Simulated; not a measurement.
## TiAl2: single-point calculation (part 1 of 2)

The run: single-point calculation of TiAl2 (slab, 18 atoms in the cell). Method and program: DFT PBEsol, scalar-relativistic, plane waves, PAW, no spin polarisation.

The structure derives from an entry of the Crystallography Open Database. It belongs to a series of runs on one base structure; here: repeats removed: -1. Figures and captions count atoms from 1; the log counts them from 0 in places.

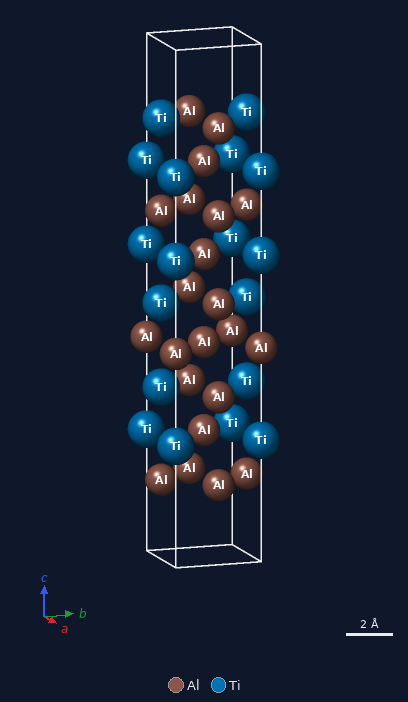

The input geometry (spheres-only view of the cell of the calculation, with the vacuum cut short, seen slightly off an axis). An atom can appear more than once, as a periodic image.

Input
```yaml
crystal:
  lattice:
    - [3.9006678799, 0.0, 0.0]
    - [0.0, 3.9724249773, 0.0]
    - [0.0, 0.0, 31.1959803452]
  atoms:
    - { symbol: Al, position: [0.5, 0.0, 0.2404155893] }
    - { symbol: Al, position: [0.0, 0.5, 0.2404155893] }
    - { symbol: Ti, position: [0.0, 0.0, 0.3007711111] }
    - { symbol: Al, position: [0.5, 0.5, 0.307216882] }
    - { symbol: Al, position: [0.0, 0.5, 0.3667890777] }
    - { symbol: Ti, position: [0.5, 0.0, 0.3732348486] }
    - { symbol: Al, position: [0.0, 0.0, 0.4335903704] }
    - { symbol: Al, position: [0.5, 0.5, 0.4335903704] }
    - { symbol: Ti, position: [0.5, 0.0, 0.4939458921] }
    - { symbol: Al, position: [0.0, 0.5, 0.500391663] }
    - { symbol: Al, position: [0.5, 0.5, 0.5599638587] }
    - { symbol: Ti, position: [0.0, 0.0, 0.5664096296] }
    - { symbol: Al, position: [0.5, 0.0, 0.6267651514] }
    - { symbol: Al, position: [0.0, 0.5, 0.6267651514] }
    - { symbol: Ti, position: [0.0, 0.0, 0.6871206731] }
    - { symbol: Al, position: [0.5, 0.5, 0.693566444] }
    - { symbol: Al, position: [0.0, 0.5, 0.7531386397] }
    - { symbol: Ti, position: [0.5, 0.0, 0.7595844107] }
basis:
  ecutwfc: 420
kpoints:
  mp_grid: { grid: [9, 9, 1] }
hamiltonian:
  xc: pbesol
scf:
  occupations: { method: gaussian, width: 0.1 }
output:
  forces: true
  stress: true
  eigenvalues: true
  write_density: true
  write_potential: true
  elf: true
  volumetric_format: npy
efield:
  axis: 3
  dipole_correction: true
  ramp_width: 0.04
```

Launch command:
```bash
dft run input.yaml --threads 1 --pin off --max-ram 2560MiB --backend cpu --events-out ev --progress --plain --runs-dir out
```

Log
```
Engine: dft, x86_64-unknown-linux-gnu
Pseudopotentials: kind: paw
Pseudopotential: Al, paw, valence charge 3, recommended cutoff 420 eV (normal), Al.paw
Pseudopotential: Ti, paw, valence charge 12, recommended cutoff 420 eV (normal), Ti.paw
Functional definition: PBEsol
  exchange = pbesol_x
  correlation = pbesol_c
Crystal: 18 atoms, lattice volume = 483.385 Å³
Basis set: ecut = 420 eV, 9501 PW (Γ), exchange–correlation on 54×54×432 points (8 copies of the dense FFT grid, shifted against one another)
Bands: 72, of which v1, the nominal top of the filled ones, is band 54 counted from 1 (53 counted from 0)
Symmetry: 4 space group operations
Space group: Pmm2 (ITA 25), of the structure as read, at distance tolerance 7.8e-5 Å
k-points: 25 of 81
Non-local potential: Al, projectors of the file, l = 0: 2, l = 1: 2, l = 2: 1
Non-local potential: Ti, projectors of the file, l = 0: 3, l = 1: 2, l = 2: 3, l = 3: 1
PAW form: soft (Blöchl's): semilocal exchange-correlation on the pseudo side does not see the compensation charge
PAW frozen core: Al, regenerated for the run's functional, and the local potential with it (the file was generated under x = pbe(κ = 0.804, μ = 0.2195149727645171), c = pbe(β = 0.06672455060314922))
PAW frozen core: Ti, regenerated for the run's functional, and the local potential with it (the file was generated under x = pbe(κ = 0.804, μ = 0.2195149727645171), c = pbe(β = 0.06672455060314922))
PAW one-centre angular grid: Al, 110 points (default); XC on 64 Gauss nodes
PAW one-centre angular grid: Ti, 590 points (default); XC on 64 Gauss nodes
Initial density: superposition of atomic densities (neutral atoms: chi_scale 0, normalization atom), corrected by the library's trained network
Initial wavefunctions: pseudopotential atomic-orbital guess
Functional: x = pbesol(κ = 0.804, μ = 0.12345679012345678), c = pbesol(β = 0.046)
SCF iter   1: F=—  HF=-21142.145696 eV  |F-HF|=—  |Δ(HF+E_count)|=         —  Δρ=5.28e-3  dr2=3.19e0  ethr=1.77e-3  p=0.023 e·Å  D=8.52e-3 V/Å  ΔV_dip=-0.27 eV  dr2_dipole=5.35e-1  V_vac-E_F(+/−)=3.86/4.12 eV  ⟨swp⟩=9.7  Hψ=9151  notcnv=0
efield: sawtooth ramp at fractional position 0.9800 (placed from the atoms, in the widest stretch of the axis that holds none; the zero of the levels goes with the place), width 0.0400; the density the first Hamiltonian is built on has a dipole p = 0.023 e·Å; the dipole correction subtracts the counter field D = 8.52e-3 V/Å, which shifts the + side's vacuum level by -0.27 eV against the − side's; the planar-averaged density in the ramp window peaks in size at 2.0e-5 e/Å³
preconditioner: auto → LDOS  [metal: Δε(μ)=0.021 eV  Ē_g=4.526 eV  σ=0.100 eV  W_gap=0.12  n_scr=76 (ndim 8)  ℏωp=13.1 eV  f_vac=0.353  D(μ)=11.54/eV (n_scr^D=72)  β→1.0]
SCF iter   2: F=—  HF=-21142.087137 eV  |F-HF|=—  |Δ(HF+E_count)|=   5.86e-2  Δρ=1.82e-3  dr2=7.02e-2  ethr=1.77e-3  p=0.036 e·Å  D=1.36e-2 V/Å  ΔV_dip=-0.42 eV  dr2_dipole=2.77e-2  V_vac-E_F(+/−)=4.00/4.42 eV  ⟨swp⟩=2.0  Hψ=2265  notcnv=0  defer=230
SCF iter   3: F=—  HF=-21142.086052 eV  |F-HF|=—  |Δ(HF+E_count)|=   1.09e-3  Δρ=8.35e-4  dr2=8.80e-3  ethr=6.50e-5  p=0.043 e·Å  D=1.61e-2 V/Å  ΔV_dip=-0.50 eV  dr2_dipole=3.59e-5  V_vac-E_F(+/−)=3.95/4.45 eV  ⟨swp⟩=2.5  Hψ=2571  notcnv=0  defer=230
SCF iter   4: F=—  HF=-21142.085388 eV  |F-HF|=—  |Δ(HF+E_count)|=   6.64e-4  Δρ=2.03e-4  dr2=5.44e-4  ethr=8.15e-6  p=0.041 e·Å  D=1.55e-2 V/Å  ΔV_dip=-0.48 eV  dr2_dipole=1.35e-4  V_vac-E_F(+/−)=3.96/4.44 eV  ⟨swp⟩=2.4  Hψ=2484  notcnv=0  defer=230
SCF iter   5: F=—  HF=-21142.085341 eV  |F-HF|=—  |Δ(HF+E_count)|=   4.62e-5  Δρ=3.30e-5  dr2=1.89e-5  ethr=5.04e-7  p=0.042 e·Å  D=1.57e-2 V/Å  ΔV_dip=-0.49 eV  dr2_dipole=1.18e-7  V_vac-E_F(+/−)=3.96/4.45 eV  ⟨swp⟩=2.6  Hψ=2400  notcnv=0  defer=230
SCF iter   6: F=—  HF=-21142.085617 eV  |F-HF|=—  |Δ(HF+E_count)|=   2.76e-4  Δρ=1.06e-5  dr2=1.88e-6  ethr=1.75e-8  p=0.042 e·Å  D=1.57e-2 V/Å  ΔV_dip=-0.49 eV  dr2_dipole=2.37e-9  V_vac-E_F(+/−)=3.96/4.45 eV  ⟨swp⟩=2.2  Hψ=2489  notcnv=0  defer=229
SCF iter   7: F=-21142.085618 eV  HF=-21142.085618 eV  |F-HF|=4.21e-8  |Δ(HF+E_count)|=   2.39e-7  Δρ=2.39e-6  dr2=5.31e-8  ethr=9.26e-11  p=0.042 e·Å  D=1.57e-2 V/Å  ΔV_dip=-0.49 eV  dr2_dipole=1.74e-8  V_vac-E_F(+/−)=3.96/4.45 eV  ⟨swp⟩=21.6  Hψ=17316  notcnv=0
SCF 1 converged in 7 iterations: F = -21142.085618 eV  dr2 = 5.31e-8
  greatest PAW one-centre occupation: 0.999 electrons in one spin orbital (limit 2), on the Ti atom at site 2 (counted from 0), in its partial waves of l = 0
```

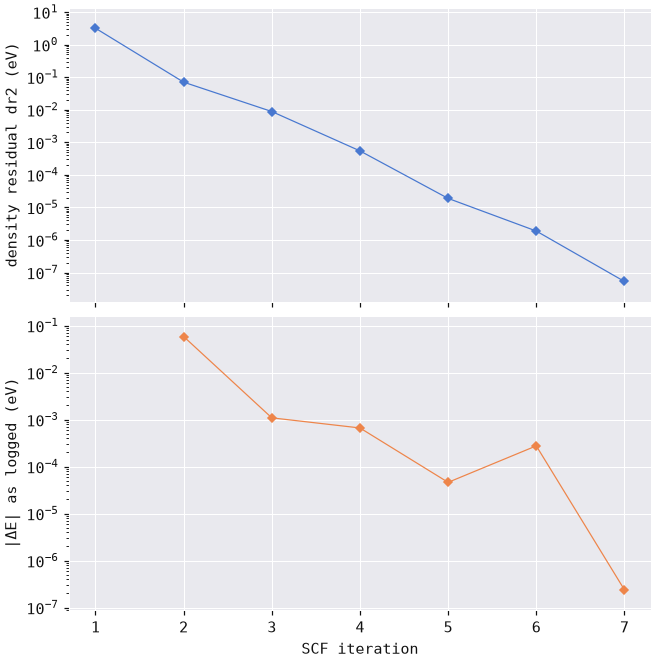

Convergence of the self-consistent field: density residual dr2 and size of the energy change against the SCF iteration. The residual falls at every step.

```
WARN: The output density's exchange-correlation potential varies sharply where the density is thin. Do not read a vacuum level from v_tot or v_xc, or from such a field of the output density. On a cell that repeats whose density bears no net charge and no dipole along the vacuum's axis use v_es (v_loc + v_h of the components); under efield.dipole_correction with no amplitude use v_es + v_field, which holds any external_charges[].barrier, or the levels of the report's work_function block, which leave it out; under a non-zero efield.amplitude the vacuum is tilted and has no level; on a cell that repeats and bears such a dipole with no correction it is tilted too, and efield.dipole_correction with no amplitude gives each side of its ramp a level where efield: is served; in a cell that repeats whose density bears a net charge (total_charge, or a fill off its count) it is curved and has none; of a slab under crystal.periodic whose density bears no net charge use v_es, which has a level on each side, short of where the two are joined; of another it falls or rises all the way out and has none; of a slab beside external_charges read slab_vacuum_level instead, which it has where they leave it neutral. The grid or the basis barely resolves most such structure, and the values can differ between equally converged runs; as a rule a tighter scf.convergence.dr2_threshold does not remove it. Where the density itself ripples (under the LDA too) a higher basis.ecutwfc lessens it. The files hold the spikes' plane waves up to the density's cutoff. Files: v_tot_of_output_density and the like, and their columns of v_z.tsv (output.write_potential); v_xc_of_output_density and the like, and their columns of v_comp_z.tsv (output.write_potential_components). Measured: with its Gaussian average of σ = 0.25 Å subtracted twice, the exchange-correlation potential is over 0.1 eV at 269 of the grid points where the equally averaged density (valence and model cores) is under 1e-3 e/Å³, and 0.400 eV at the most among them, at an averaged density of 5.6e-8 e/Å³. The input density's (outcome.potential() and, of a run that writes arrays, v_tot and v_xc) is over 0.1 eV, so measured, at 43 points of its own thin density, 0.124 eV at the most. See output.write_potential in the manual, Limitations
SCF converged after 7 iterations
Free energy (F): -21142.085618 eV
Harris-Foulkes:  -21142.085618 eV  (|F-HF|=4.21e-8)
Internal energy: -21142.029602 eV  (E = F + TS)
E sigma→0 (E₀):  -21142.057610 eV
Entropy (-TS):   -0.056016 eV (-3.112 meV/atom)
Fermi energy:    4.343554 eV
Dipole field:    D = 0.015546 V/Å  (p = 0.041529 e·Å, saw-weighted, corrected)
Work function:   Φ+ = 3.9610 eV   Φ− = 4.4460 eV
Levels:          The Fermi level and band energies are counted from a zero that moves with the ramp; work functions are not
--- Per-component energies (eV) ---
  E_band       = -1586.314099
  E_kinetic    = 1915.826792
  E_local      = -71362.245240  (includes V_loc(G=0)·N_el)
  E_nonlocal   = 188.644189
  E_hartree    = 34912.891025
  E_xc         = -1054.776986
  E_vxc        = -1081.009650  (∫ρ·V_xc dr)
  E_paw        = -11596.887108  (= ΣΔE_a)
  E_vpaw       = -1072.544525  (= ΣTr[D̂ρ^β])
  E_aug_tail   = 0.000666  (compensation charges beyond the density's cutoff)
  E_efield     = 0.000323  (sawtooth field / dipole correction)
  E_vefield    = -0.736810  (∫n·V_field dr)
  E_ewald      = 25853.450764
  E_core_change = 1.065974  (= ΣΔE_core)
  E_smearing   = -0.056016  (= −TS)
  E_closure    = -0.000000  (closes the sum)
  Σ components = -21142.085618   (vs F -21142.085618, Δ=0.00e0)
--- Forces (eV/Å), atoms counted from 1 ---
  atom   1  Al     0.00000000    -0.00000000    -0.15451813
  atom   2  Al     0.00000000     0.00000000    -0.14992602
  atom   3  Ti    -0.00000000    -0.00000000     0.37531952
  atom   4  Al     0.00000000     0.00000000    -0.12815770
  atom   5  Al     0.00000000    -0.00000000    -0.03151087
  atom   6  Ti    -0.00000000    -0.00000000     0.02634840
  atom   7  Al    -0.00000000     0.00000000     0.01216064
  atom   8  Al     0.00000000    -0.00000000    -0.01955447
  atom   9  Ti    -0.00000000     0.00000000     0.07693493
  atom  10  Al     0.00000000     0.00000000    -0.00562323
  atom  11  Al    -0.00000000    -0.00000000     0.01448809
  atom  12  Ti     0.00000000    -0.00000000    -0.09010926
  atom  13  Al     0.00000000    -0.00000000    -0.04591792
  atom  14  Al     0.00000000    -0.00000000    -0.06818956
  atom  15  Ti    -0.00000000     0.00000000     0.41971906
  atom  16  Al    -0.00000000     0.00000000     0.31093546
  atom  17  Al    -0.00000000    -0.00000000     0.24351593
  atom  18  Ti     0.00000000    -0.00000000    -0.78592326
  max |Σ_I F_I| component: 8.41e-6 eV/Å
--- Stress (GPa, compression-positive) ---
       -1.617605       0.000000       0.000000
        0.000000      -1.321490      -0.000000
        0.000000      -0.000000       0.068336
  P = ⅓ Tr σ = -0.9569 GPa (-9.569 kbar)
--- Band table (eV; the first three rows and the last of 25) ---
```

Time and hardware: the PBEsol single point behind this (18 atoms in its input) took 1.8 min (wall time) on one thread of Intel Xeon Platinum 8488C (Sapphire Rapids), with a peak memory of 0.98 GiB. The host was shared, and the program was a development build.
